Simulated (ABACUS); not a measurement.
## Run report: Rh, geometry relaxation (part 1 of 2)

System: Rh (Fm-3m, 1 atom in the cell).
Method: Kohn-Sham DFT of a periodic cell, AM05, PseudoDojo NC SR 0.4 PBEsol stringent, no spin polarisation (ABACUS 3.10.1).

The structure derives from an entry of the Crystallography Open Database.

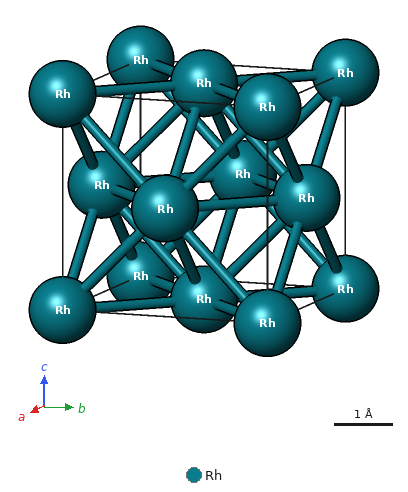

Figure 1. The starting structure (ball-and-stick view of the cell 4 times as large as that of the calculation, set on its symmetry axes, seen slightly off an axis).

Key numbers

```json
{"quantity": "outcome", "value": "converged"}
{"quantity": "space group (tolerance 0.01 Å)", "value": "Fm-3m (225)"}
{"quantity": "electrons treated", "value": "17"}
{"quantity": "free energy", "value": "−3187.6063 eV"}
{"quantity": "Fermi energy", "value": "23.218 eV"}
{"quantity": "gap on the k-point mesh", "value": "none (metallic)"}
{"quantity": "pressure", "value": "0.04 GPa"}
{"quantity": "final volume", "value": "13.44 Å³"}
{"quantity": "largest force (length of the vector) at the end", "value": "under 0.001 eV/Å"}
{"quantity": "final cell", "value": "a = 2.669 Å, b = 2.669 Å, c = 2.669 Å, α = 60.00°, β = 60.00°, γ = 60.00°"}
{"quantity": "hardware", "value": "4 threads of Intel Xeon (Emerald Rapids), 16 GiB of memory available, shared host"}
```

Input
```
INPUT_PARAMETERS
suffix              Rh
calculation         cell-relax
basis_type          pw
pseudo_dir          ./
symmetry            1
dft_functional      GGA_X_AM05+GGA_C_AM05
ecutwfc             89
pseudo_rcut         10
nspin               1
nbands              13
ks_solver           dav
smearing_method     fd
smearing_sigma      0.00367493
scf_thr             1e-08
scf_nmax            100
mixing_type         broyden
mixing_beta         0.7
cal_force           1
cal_stress          1
relax_nmax          60
force_thr_ev        0.005
relax_method        cg
out_stru            1
stress_thr          0.5
kpar                4
```

File STRU
```
ATOMIC_SPECIES
Rh 102.9055 Rh.upf

LATTICE_CONSTANT
1.8897261246

LATTICE_VECTORS
0.0000000000 1.8978500000 1.8978500000
1.8978500000 0.0000000000 1.8978500000
1.8978500000 1.8978500000 0.0000000000

ATOMIC_POSITIONS
Cartesian

Rh
0.0
1
0.0000000000 0.0000000000 0.0000000000 1 1 1
```

File KPT
```
K_POINTS
0
Gamma
10 10 10 0 0 0
```

Run as:
```bash
OMP_NUM_THREADS=1 mpirun -np 4 abacus > log
```

What the program printed
```
ABACUS v3.10.1

               Atomic-orbital Based Ab-initio Computation at UStc

 ------------------------------------------------------------------------------------

 READING GENERAL INFORMATION
                           global_out_dir = OUT.Rh/
                           global_in_card = INPUT
                               pseudo_dir = ./
                              orbital_dir =
                                    DSIZE = 4
                                    GSIZE = 1

 READING UNITCELL INFORMATION
                                    ntype = 1
                  lattice constant (Bohr) = 1.88973
              lattice constant (Angstrom) = 1

 READING ATOM TYPE 1
                               atom label = Rh
                      L=0, number of zeta = 1
                      L=1, number of zeta = 1
                      L=2, number of zeta = 1
             number of atom for this type = 1

                        TOTAL ATOM NUMBER = 1
CARTESIAN COORDINATES ( UNIT =       1.889726124600 Bohr ).
    atom                   x                   y                   z     mag                  vx                  vy                  vz
tauc_Rh1            0.0000000000        0.0000000000        0.0000000000  0.0000        0.0000000000        0.0000000000        0.0000000000

                          Volume (Bohr^3) = 92.2597
                             Volume (A^3) = 13.6715

 Lattice vectors: (Cartesian coordinate: in unit of a_0)
                   +0            +1.89785            +1.89785
             +1.89785                  +0            +1.89785
             +1.89785            +1.89785                  +0
 Reciprocal vectors: (Cartesian coordinate: in unit of 2 pi/a_0)
            -0.263456           +0.263456           +0.263456
            +0.263456           -0.263456           +0.263456
            +0.263456           +0.263456           -0.263456
 The esolver type has been set to : ksdft_pw

                PAO radial cut off (Bohr) = 10

 Read in pseudopotential file is Rh.upf
                     pseudopotential type = NC
          exchange-correlation functional = PBESOL
                 nonlocal core correction = 1
                        valence electrons = 17
                                     lmax = 2
                           number of zeta = 4
                     number of projectors = 6
                           L of projector = 0
                           L of projector = 0
                           L of projector = 1
                           L of projector = 1
                           L of projector = 2
                           L of projector = 2
 XC functional updated to : GGA_X_AM05+GGA_C_AM05
          exchange-correlation functional = GGA_X_AM05+GGA_C_AM05
     initial pseudo atomic orbital number = 10

 SETUP THE ELECTRONS NUMBER
            electron number of element Rh = 17
      total electron number of element Rh = 17
            AUTOSET number of electrons:  = 17
                           occupied bands = 9
                                   NBANDS = 13
                                   NLOCAL = 9

%%%%%%%%%%%%%%%%%%%%%%%%%%%%%%%%%%%%%%%%%%%%%%%%%%%%%%%%%%%%%%%%%%%%%%%%%%%%%%%%%%%%%%%%%%%%%%%%%%%%%%%%%%
 Warning: the number of valence electrons in pseudopotential > 9 for Rh: [Kr] 4d8 5s1
 Pseudopotentials with additional electrons can yield (more) accurate outcomes, but may be less efficient.
 If you're confident that your chosen pseudopotential is appropriate, you can safely ignore this warning.
%%%%%%%%%%%%%%%%%%%%%%%%%%%%%%%%%%%%%%%%%%%%%%%%%%%%%%%%%%%%%%%%%%%%%%%%%%%%%%%%%%%%%%%%%%%%%%%%%%%%%%%%%%

 SETUP THE PLANE WAVE BASIS
 energy cutoff for charge/potential (unit:Ry) = 356
            fft grid for charge/potential = [ 32, 32, 32 ]
                        fft grid division = [ 1, 1, 1 ]
        big fft grid for charge/potential = [ 32, 32, 32 ]
                                     nbxx = 32768
                                     nrxx = 32768

 SETUP PLANE WAVES FOR CHARGE/POTENTIAL
                    number of plane waves = 10417
                         number of sticks = 637

 PARALLEL PW FOR CHARGE/POTENTIAL
     PROC   COLUMNS(POT)             PW
        1            637          10417
 --------------- sum -------------------
        1            637          10417
                            number of |g| = 156
                                  max |g| = 31.9282
                                  min |g| = 0

----------- Double Check Mixing Parameters Begin ------------
mixing_type: broyden
mixing_beta: 0.7
mixing_gg0: 1
mixing_gg0_min: 0.1
mixing_ndim: 8
----------- Double Check Mixing Parameters End ------------

 LATTICE VECTORS: (CARTESIAN COORDINATE: IN UNIT OF A0)
                   +0            +1.89785            +1.89785
             +1.89785                  +0            +1.89785
             +1.89785            +1.89785                  +0
                       right hand lattice = 1
                                   NORM_A = 2.68397
                                   NORM_B = 2.68397
                                   NORM_C = 2.68397
                           ALPHA (DEGREE) = 60
                           BETA  (DEGREE) = 60
                           GAMMA (DEGREE) = 60

 The lattice vectors have been changed (STRU_SIMPLE.cif)

(for optimal symmetric configuration:)
                             BRAVAIS TYPE = 3
                     BRAVAIS LATTICE NAME = 03. Cubic F (face-centered)
                                    ibrav = 3
                                    IBRAV = 3
                                  BRAVAIS = FACE CENTERED CUBIC
                       LATTICE CONSTANT A = 3.7957
Original cell was already a primitive cell.
                        ROTATION MATRICES = 48
              PURE POINT GROUP OPERATIONS = 48
                   SPACE GROUP OPERATIONS = 48
                              POINT GROUP = O_h
               POINT GROUP IN SPACE GROUP = O_h

 SETUP K-POINTS
                                    nspin = 1
                   Input type of k points = Monkhorst-Pack(Gamma)
                                   nkstot = 1000
                       right hand lattice = 1
(for reciprocal lattice: )
                             BRAVAIS TYPE = 2
                     BRAVAIS LATTICE NAME = 02. Cubic I (body-centered)
                                    ibrav = 2
                       right hand lattice = 1
(for k-lattice: )
                             BRAVAIS TYPE = 2
                     BRAVAIS LATTICE NAME = 02. Cubic I (body-centered)
                                    ibrav = 2
                       right hand lattice = 1
                        ROTATION MATRICES = 48
                               nkstot_ibz = 47
K-POINTS REDUCTION ACCORDING TO SYMMETRY
     IBZ    DIRECT_X    DIRECT_Y    DIRECT_Z  WEIGHT  ibz2bz
       1  0.00000000  0.00000000  0.00000000  0.0010       0
       2  0.10000000  0.10000000  0.10000000  0.0080       1
       3  0.20000000  0.20000000  0.20000000  0.0080       2
       4  0.30000000  0.30000000  0.30000000  0.0080       3
       5  0.40000000  0.40000000  0.40000000  0.0080       4
       6  0.50000000  0.50000000  0.50000000  0.0040       5
       7  0.10000000  0.10000000  0.00000000  0.0060      11
       8  0.20000000  0.20000000  0.10000000  0.0240      12
       9  0.30000000  0.30000000  0.20000000  0.0240      13
      10  0.40000000  0.40000000  0.30000000  0.0240      14
      11  0.50000000  0.50000000  0.40000000  0.0240      15
      12  0.50000000  0.40000000  0.40000000  0.0240      16
      13  0.40000000  0.30000000  0.30000000  0.0240      17
      14  0.30000000  0.20000000  0.20000000  0.0240      18
      15  0.10000000  0.10000000  0.20000000  0.0120      19
      16  0.20000000  0.20000000  0.00000000  0.0060      22
      17  0.30000000  0.30000000  0.10000000  0.0240      23
      18  0.40000000  0.40000000  0.20000000  0.0240      24
      19  0.50000000  0.50000000  0.30000000  0.0240      25
      20 -0.40000000  0.40000000  0.40000000  0.0240      26
      21  0.50000000  0.30000000  0.30000000  0.0240      27
      22  0.40000000  0.20000000  0.20000000  0.0120      28
      23  0.30000000  0.30000000  0.00000000  0.0060      33
      24  0.40000000  0.40000000  0.10000000  0.0240      34
      25  0.50000000  0.50000000  0.20000000  0.0240      35
      26 -0.30000000  0.40000000  0.40000000  0.0240      36
      27 -0.40000000  0.30000000  0.30000000  0.0120      37
      28  0.40000000  0.40000000  0.00000000  0.0060      44
      29  0.50000000  0.50000000  0.10000000  0.0240      45
      30 -0.20000000  0.40000000  0.40000000  0.0120      46
[... 17 further k points ...]

                               nkstot now = 47
[... K-POINTS DIRECT COORDINATES: 47 rows ...]

           k-point number in this process = 12
       minimum distributed K point number = 11
[... stars of the k points ...]

[... K-POINTS CARTESIAN COORDINATES: 12 rows ...]

[... K-POINTS DIRECT COORDINATES: 12 rows ...]

 SETUP PLANE WAVES FOR WAVE FUNCTIONS
     energy cutoff for wavefunc (unit:Ry) = 89
              fft grid for wave functions = [ 32, 32, 32 ]
                    number of plane waves = 1639
                         number of sticks = 187

 PARALLEL PW FOR WAVE FUNCTIONS
     PROC   COLUMNS(POT)             PW
        1            187           1639
 --------------- sum -------------------
        1            187           1639

 SETUP NONLOCAL PSEUDOPOTENTIALS IN PLANE WAVE BASIS
 Rh non-local projectors:
 projector 1 L=0
 projector 2 L=0
 projector 3 L=1
 projector 4 L=1
 projector 5 L=2
 projector 6 L=2
      TOTAL NUMBER OF NONLOCAL PROJECTORS = 18

 Init Non-Local PseudoPotential table :
 Init Non-Local-Pseudopotential done.

                                     npwx = 1324

 Make real space PAO into reciprocal space.
       max mesh points in Pseudopotential = 1001
     dq(describe PAO in reciprocal space) = 0.01
                                    max q = 1894

 number of pseudo atomic orbitals for Rh is 4
WARNING: norm of atomic wavefunction # 3 of atomic type Rh is 0.999998, renormalized
WARNING: norm of atomic wavefunction # 4 of atomic type Rh is 0.999732, renormalized

 -------------------------------------------
 STEP OF RELAXATION : 1
 -------------------------------------------
                                 init_chg = atomic

 PW ALGORITHM --------------- ION=   1  ELEC=   1--------------------------------
 Notice: Threshold on eigenvalues was too large.
 hsover_error=0.17 > DRHO=0.126344
 Origin diag ethr = 0.01
 New diag ethr = 0.000743198

 Density error is 0.127665849474
                          Error Threshold = 0.000743197699066
----------------------------------------------------------
     Energy           Rydberg                 eV
----------------------------------------------------------
 E_KohnSham     -234.2401915440      -3187.0013056102
 E_Harris       -237.8619658953      -3236.2780736573
 E_Fermi        1.7642923889         24.0044294273
----------------------------------------------------------

 PW ALGORITHM --------------- ION=   1  ELEC=   2--------------------------------

 Density error is 0.039663077436
                          Error Threshold = 0.000750975585143
----------------------------------------------------------
     Energy           Rydberg                 eV
----------------------------------------------------------
 E_KohnSham     -234.2753389915      -3187.4795111663
 E_Harris       -232.3256418608      -3160.9525208145
 E_Fermi        1.6216470156         22.0636395569
----------------------------------------------------------

 PW ALGORITHM --------------- ION=   1  ELEC=   3--------------------------------

 Density error is 0.00028816279316
                          Error Threshold = 0.000233312220212
----------------------------------------------------------
     Energy           Rydberg                 eV
----------------------------------------------------------
 E_KohnSham     -234.2843359490      -3187.6019210528
 E_Harris       -234.4068780650      -3189.2691920754
 E_Fermi        1.6740676203         22.7768584738
----------------------------------------------------------

 PW ALGORITHM --------------- ION=   1  ELEC=   4--------------------------------

 Density error is 2.27175784447e-06
                          Error Threshold = 1.69507525388e-06
----------------------------------------------------------
     Energy           Rydberg                 eV
----------------------------------------------------------
 E_KohnSham     -234.2844053845      -3187.6028657709
 E_Harris       -234.2858817600      -3187.6229528909
 E_Fermi        1.6701505179         22.7235635613
----------------------------------------------------------

 PW ALGORITHM --------------- ION=   1  ELEC=   5--------------------------------

 Density error is 1.47219046042e-07
                          Error Threshold = 1.33632814381e-08
----------------------------------------------------------
     Energy           Rydberg                 eV
----------------------------------------------------------
 E_KohnSham     -234.2844060504      -3187.6028748306
 E_Harris       -234.2836292611      -3187.5923060700
 E_Fermi        1.6701845622         22.7240267580
----------------------------------------------------------

 PW ALGORITHM --------------- ION=   1  ELEC=   6--------------------------------

 Density error is 4.93844133169e-10
                          Error Threshold = 8.65994388483e-10
----------------------------------------------------------
     Energy           Rydberg                 eV
```
